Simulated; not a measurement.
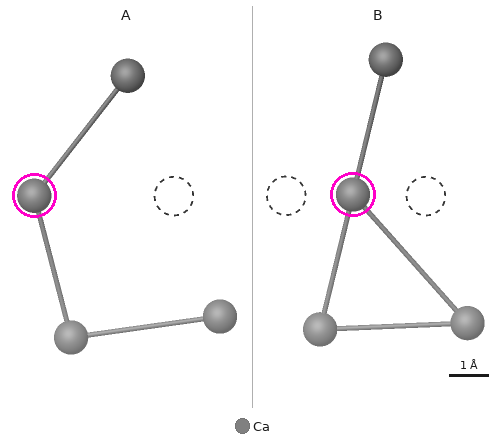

A vacancy jump of calcium in Ca (Im-3m phase), in a neutral cell with 23 atoms, whose images lie 10.6 Å apart. One frame is the relaxed vacancy; in the other the neighbouring Ca atom (ringed) was set half-way along its jump of 3.74 Å and all atoms were relaxed in the symmetry of that start. Dashed circles mark empty sites. A ball-and-stick model of the slice 3.8 Å thick through the jump, out to 4.7 Å from its middle, seen across the jump.

Computed with DFT PBEsol, scalar-relativistic, plane waves, PAW. Set-up: plane-wave cutoff 420 eV; k-point mesh 4 × 4 × 4; occupations gaussian; smearing width 0.1 eV; no spin polarisation; atoms relaxed in a fixed cell; force threshold 0.02 eV/Å.

### What does the half-way point cost?

Frame B is the half-way start after relaxation. It lies 0.26 eV above the relaxed vacancy. The atom stays half-way, on the straight line. The symmetry of the start was kept and can hold it there, so for a path with one hump at the middle this is the barrier or an upper bound to it. There it has 6 Ca as nearest neighbours, the closest at 3.67 Å. Both cells are metallic on the mesh.

Of two of the runs behind this (PBEsol relaxation; inputs of 23 atoms), the shorter took 4.4 min of wall time and the longer 6.5 min, on 4 threads of Arm Neoverse V1. Launch command: `dft run input.yaml --threads 4 --pin off --max-ram 9216MiB --backend cpu --events-out ev --progress --plain --runs-dir out`. The hosts were shared with other jobs. The program was a development build.
